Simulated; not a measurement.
# Ni3Ge: single-point calculation

System: Ni3Ge (Pm-3m, 4 atoms in the cell).
Method: DFT LDA, scalar-relativistic, plane waves, PAW, no spin polarisation.

The structure derives from a Materials Project entry. It belongs to a series of runs on one base structure; here: functional: LDA.

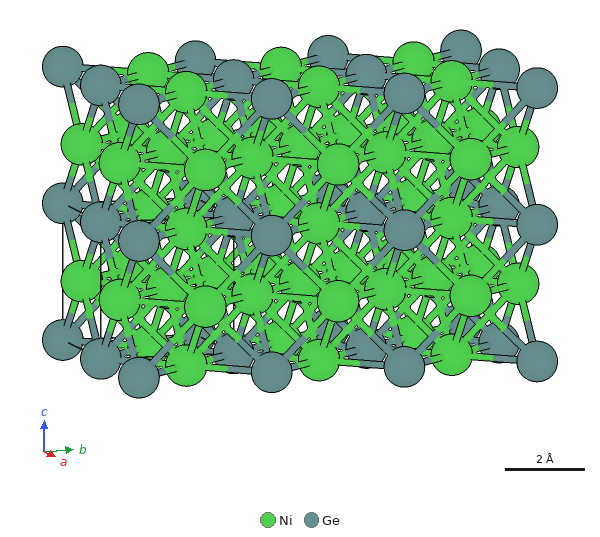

Fig. 1: The structure (ball-and-stick view of the cell of the calculation, repeated 2 × 3 × 2, seen slightly off an axis). An atom can appear more than once, as a periodic image.

**Input**
```yaml
crystal:
  lattice:
    - [3.5303341067, 0.0, 0.0]
    - [0.0, 3.5303341067, 0.0]
    - [0.0, 0.0, 3.5303341067]
  atoms:
    - { symbol: Ni, position: [0.5, 0.0, 0.5] }
    - { symbol: Ni, position: [0.0, 0.5, 0.5] }
    - { symbol: Ni, position: [0.5, 0.5, 0.0] }
    - { symbol: Ge, position: [0.0, 0.0, 0.0] }
basis:
  ecutwfc: 420
kpoints:
  mp_grid: { grid: [12, 12, 12] }
hamiltonian:
  xc: lda
scf:
  occupations: { method: gaussian, width: 0.1 }
output:
  forces: true
  stress: true
  eigenvalues: true
  write_density: true
  write_potential: true
  elf: true
  volumetric_format: npy
```

Machine: 1 thread of Intel Xeon @ 2.50GHz (Skylake/Cascade Lake), 189 GiB of memory available, shared host.

Launched with:
```bash
dft run input.yaml --threads 1 --pin off --max-ram 2560MiB --backend cpu --events-out ev --progress --plain --runs-dir out
```

**What the program printed**
```
Engine: dft, x86_64-unknown-linux-gnu
Pseudopotentials: kind: paw
Pseudopotential: Ni, paw, valence charge 18, recommended cutoff 420 eV (normal), Ni.paw
Pseudopotential: Ge, paw, valence charge 14, recommended cutoff 420 eV (normal), Ge.paw
Functional definition: SPW92
  exchange = slater_x
  correlation = pw_c
Crystal: 4 atoms, lattice volume = 43.999 Å³
Basis set: ecut = 420 eV, 847 PW (Γ)
Bands: 41, of which v1, the nominal top of the filled ones, is band 34 counted from 1 (33 counted from 0)
Symmetry: 48 space group operations
Space group: Pm-3m (ITA 221), of the structure as read, at distance tolerance 3.5e-5 Å
k-points: 84 of 1728
Non-local potential: Ni, projectors of the file, l = 0: 3, l = 1: 2, l = 2: 3, l = 3: 1
Non-local potential: Ge, projectors of the file, l = 0: 2, l = 1: 2, l = 2: 3, l = 3: 1
PAW form: soft (Blöchl's): semilocal exchange-correlation on the pseudo side does not see the compensation charge
PAW frozen core: Ni, regenerated for the run's functional, and the local potential with it (the file was generated under x = pbe(κ = 0.804, μ = 0.2195149727645171), c = pbe(β = 0.06672455060314922))
PAW frozen core: Ge, regenerated for the run's functional, and the local potential with it (the file was generated under x = pbe(κ = 0.804, μ = 0.2195149727645171), c = pbe(β = 0.06672455060314922))
PAW one-centre angular grid: Ni, 590 points (default); XC on 64 Gauss nodes
PAW one-centre angular grid: Ge, 590 points (default); XC on 64 Gauss nodes
Initial density: superposition of atomic densities (neutral atoms: chi_scale 0, normalization atom), corrected by the library's trained network
Initial wavefunctions: pseudopotential atomic-orbital guess
Functional: x = slater, c = lda
SCF iter   1: F=—  HF=-21537.258180 eV  |F-HF|=—  |Δ(HF+E_count)|=         —  Δρ=1.89e-2  dr2=6.48e-2  ethr=1.77e-3  ⟨swp⟩=5.5  Hψ=11025  notcnv=0  defer=30
preconditioner: auto → Kerker (q_TF=auto, 2.934 Å⁻¹)  [metal: Δε(μ)=0.038 eV  Ē_g=13.259 eV  σ=0.100 eV  W_gap=0.21  n_scr=18 (ndim 8)  ℏωp=37.1 eV  f_vac=0.000  D(μ)=2.03/eV (n_scr^D=18)]
SCF iter   2: F=—  HF=-21537.243663 eV  |F-HF|=—  |Δ(HF+E_count)|=   1.45e-2  Δρ=4.75e-3  dr2=3.63e-3  ethr=9.54e-5  ⟨swp⟩=2.2  Hψ=6657  notcnv=0  defer=138
SCF iter   3: F=—  HF=-21537.242950 eV  |F-HF|=—  |Δ(HF+E_count)|=   7.13e-4  Δρ=1.77e-3  dr2=7.27e-4  ethr=5.34e-6  ⟨swp⟩=1.6  Hψ=3547  notcnv=0  defer=138
SCF iter   4: F=—  HF=-21537.242731 eV  |F-HF|=—  |Δ(HF+E_count)|=   2.20e-4  Δρ=4.10e-4  dr2=9.73e-5  ethr=1.07e-6  ⟨swp⟩=2.4  Hψ=4960  notcnv=0  defer=138
SCF iter   5: F=—  HF=-21537.242706 eV  |F-HF|=—  |Δ(HF+E_count)|=   2.42e-5  Δρ=2.94e-4  dr2=4.74e-5  ethr=1.43e-7  ⟨swp⟩=2.0  Hψ=3853  notcnv=0  defer=138
SCF iter   6: F=—  HF=-21537.242694 eV  |F-HF|=—  |Δ(HF+E_count)|=   1.27e-5  Δρ=4.42e-5  dr2=6.34e-7  ethr=6.97e-8  ⟨swp⟩=2.0  Hψ=4659  notcnv=0  defer=138
SCF iter   7: F=—  HF=-21537.242694 eV  |F-HF|=—  |Δ(HF+E_count)|=   6.58e-7  Δρ=2.28e-5  dr2=2.27e-7  ethr=1.47e-10  ⟨swp⟩=11.8  Hψ=26159  notcnv=0
SCF iter   8: F=-21537.242694 eV  HF=-21537.242694 eV  |F-HF|=1.07e-8  |Δ(HF+E_count)|=   7.26e-8  Δρ=5.98e-6  dr2=1.72e-8  ethr=1.47e-10  ⟨swp⟩=7.1  Hψ=20607  notcnv=0
SCF 1 converged in 8 iterations: F = -21537.242694 eV  dr2 = 1.72e-8
  greatest PAW one-centre occupation: 1.002 electrons in one spin orbital (limit 2), on the Ni atom at site 2 (counted from 0), in its partial waves of l = 1
SCF converged after 8 iterations
Free energy (F): -21537.242694 eV
Harris-Foulkes:  -21537.242694 eV  (|F-HF|=1.07e-8)
Internal energy: -21537.232720 eV  (E = F + TS)
E sigma→0 (E₀):  -21537.237707 eV
Entropy (-TS):   -0.009974 eV (-2.494 meV/atom)
Fermi energy:    18.300224 eV
--- Per-component energies (eV) ---
  E_band       = -849.346915
  E_kinetic    = 970.923542
  E_local      = -12183.344647  (includes V_loc(G=0)·N_el)
  E_nonlocal   = 2344.999167
  E_hartree    = 5161.821128
  E_xc         = -332.228834
  E_vxc        = -398.012964  (∫ρ·V_xc dr)
  E_paw        = -6638.319790  (= ΣΔE_a)
  E_vpaw       = -1907.554850  (= ΣTr[D̂ρ^β])
  E_aug_tail   = 0.001359  (compensation charges beyond the density's cutoff)
  E_ewald      = -10864.295333
  E_core_change = 3.210688  (= ΣΔE_core)
  E_smearing   = -0.009974  (= −TS)
  E_closure    = 0.000000  (closes the sum)
  Σ components = -21537.242694   (vs F -21537.242694, Δ=0.00e0)
--- Forces (eV/Å), atoms counted from 1 ---
  atom   1  Ni     0.00000000    -0.00000000    -0.00000000
  atom   2  Ni     0.00000000    -0.00000000    -0.00000000
  atom   3  Ni     0.00000000     0.00000000     0.00000000
  atom   4  Ge    -0.00000000    -0.00000000    -0.00000000
  max |Σ_I F_I| component: 6.26e-29 eV/Å
--- Stress (GPa, compression-positive) ---
       -7.761250      -0.000000       0.000000
       -0.000000      -7.761250       0.000000
        0.000000       0.000000      -7.761250
  P = ⅓ Tr σ = -7.7612 GPa (-77.612 kbar)
--- Band table (eV; the first three rows and the last of 84) ---
  k-point 0: bands = ["-83.9836", "-83.9493", "-83.9493", "-44.8900", "-44.8900", "-44.8900", "-44.8369", "-44.8369", "-44.8369", "-44.6750", "-44.6750", "-44.6750", "-6.4375", "-6.4375", "-6.4231", "-6.4231", "-6.4231", "5.7246", "13.4000", "14.4836", "14.4836", "14.8777", "14.8777", "14.8777", "16.8343", "16.8343", "16.8343", "17.3297", "17.3297", "17.3297", "17.7234", "17.7234", "18.0213", "18.3268", "18.3268", "18.3268", "22.1592", "25.2058", "25.2058", "28.7582", "28.7582"]
  k-point 1: bands = ["-83.9831", "-83.9498", "-83.9493", "-44.8888", "-44.8888", "-44.8884", "-44.8372", "-44.8372", "-44.8370", "-44.6769", "-44.6759", "-44.6759", "-6.4372", "-6.4357", "-6.4231", "-6.4231", "-6.4231", "5.8034", "13.4102", "14.3411", "14.5383", "14.8654", "14.8654", "14.8970", "16.6026", "16.6026", "16.8117", "17.0482", "17.4922", "17.4922", "17.7234", "17.7309", "17.9875", "18.3269", "18.4773", "18.4773", "22.4122", "25.2039", "25.4846", "28.5228", "28.5908"]
  k-point 2: bands = ["-83.9816", "-83.9513", "-83.9493", "-44.8853", "-44.8853", "-44.8838", "-44.8384", "-44.8384", "-44.8373", "-44.6823", "-44.6782", "-44.6782", "-6.4363", "-6.4309", "-6.4231", "-6.4231", "-6.4228", "6.0357", "13.2827", "14.0312", "14.6964", "14.8226", "14.8226", "14.9524", "16.3142", "16.3142", "16.6332", "16.7472", "17.5317", "17.5317", "17.6533", "17.7183", "17.8915", "18.3272", "18.9826", "18.9826", "22.7873", "25.1990", "26.2996", "27.9370", "27.9370"]
  k-point 83: bands = ["-83.9606", "-83.9606", "-83.9606", "-44.9142", "-44.9142", "-44.9142", "-44.8338", "-44.7850", "-44.7850", "-44.7850", "-44.6433", "-44.6433", "-6.4361", "-6.4361", "-6.4361", "-6.3985", "-6.3985", "9.2356", "14.1664", "14.1664", "14.1664", "14.4950", "14.4950", "14.4950", "16.1056", "16.1056", "16.1056", "16.9671", "16.9671", "16.9671", "17.1297", "17.1297", "17.7798", "18.0979", "18.0979", "18.0979", "18.9595", "22.4960", "22.4960", "22.4960", "35.5117"]
```

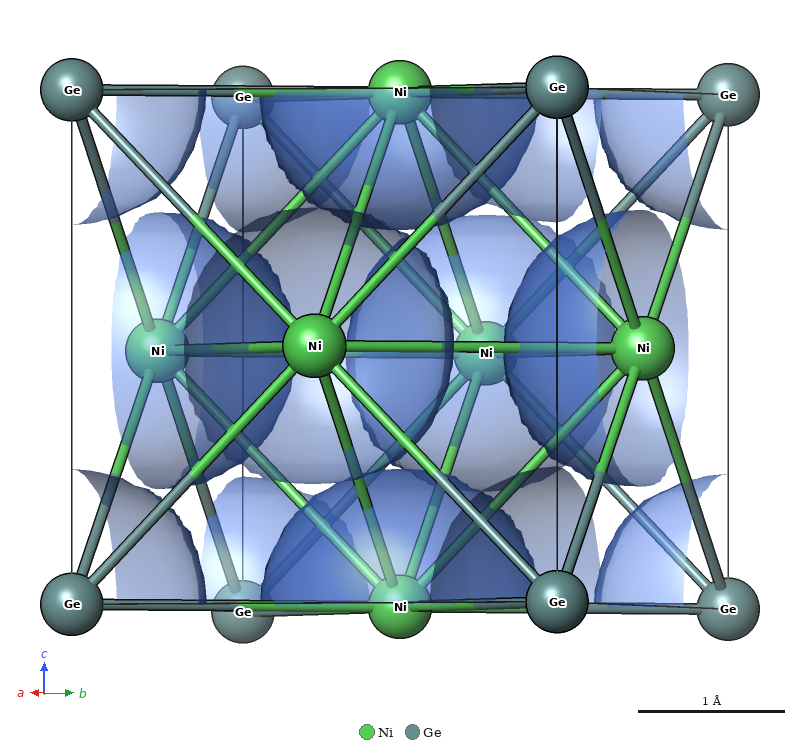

Fig. 2: Isosurface of the valence pseudo-density at 0.5 e/Å³ (blue), seen at an oblique angle. Sticks mark near contacts. The outline is the cell set on symmetry axes. At this value the density breaks into separate islands; it holds about 85 % of the electrons treated as valence (semicore included). It is pinched off along the Ni–Ni (2.50 Å) and Ni–Ge (2.50 Å) contacts. On the grid the lowest density along these lines, outside the cores, is 0.33 e/Å³ (Ni–Ni, 2.50 Å) and 0.36 e/Å³ (Ni–Ge, 2.50 Å). The plotted fields are those of the smooth pseudo-waves, so they aren't physical inside the PAW spheres.

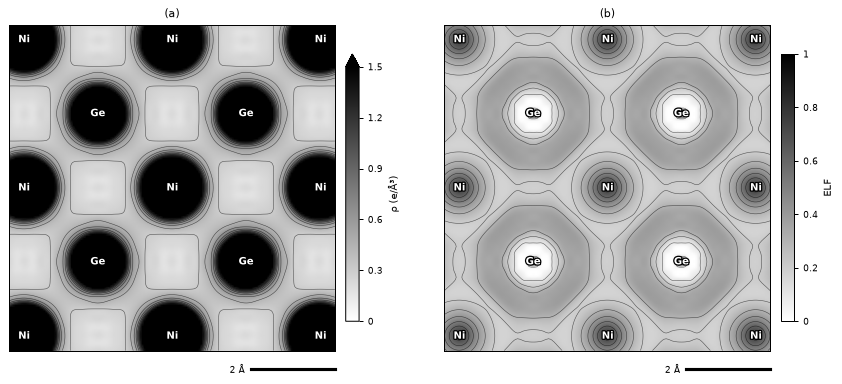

Fig. 3: (a) valence charge density (pseudo); (b) ELF on the (100) plane of the conventional cell. The section cuts through Ni and Ge sites. Ni–Ge (2.50 Å): ρ at the midpoint is about 0.36 e/Å³; the ELF is about 0.35 at the midpoint (nearly free electrons, as in a simple metal). Away from the nuclei the density in this plane falls to 0.17 e/Å³ at its lowest. The strong features right at Ni lie inside the PAW spheres (semicore, d or f shells) and say nothing about bonding.

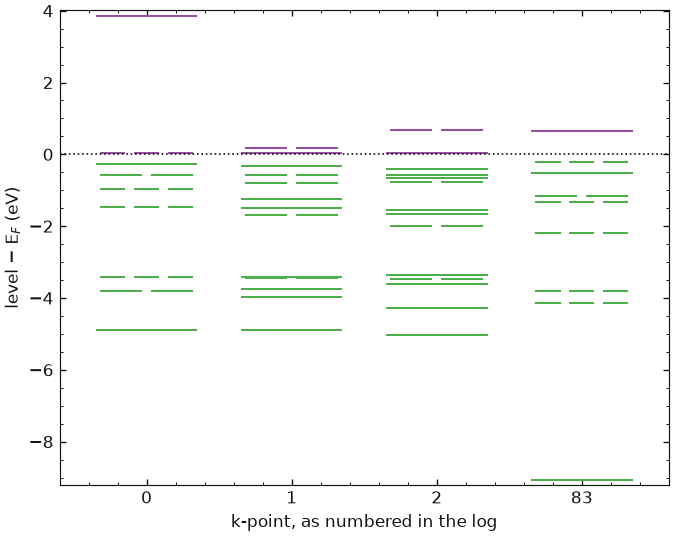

Fig. 4: Kohn–Sham levels near the Fermi level (dotted) at the few k-points that the log prints; levels within 0.02 eV of each other stand side by side. The system is metallic on the full mesh.

**Results in brief**

| quantity | value |
| --- | --- |
| outcome | converged |
| space group (tolerance 0.01 Å) | Pm-3m (221) |
| electrons treated | 68 |
| free energy | −21537.2427 eV |
| Fermi energy | 18.300 eV |
| gap on the k-point mesh | none (metallic) |
| pressure | −7.76 GPa |
| largest force (length of the vector) | under 0.001 eV/Å |
| wall time | 20 s |
| peak memory | 0.42 GiB |

**Notes**

The run has no spin polarisation, so a magnetic state may lie lower. The cell is under a tension of 7.8 GPa at this level, so it is not at its volume of zero pressure.
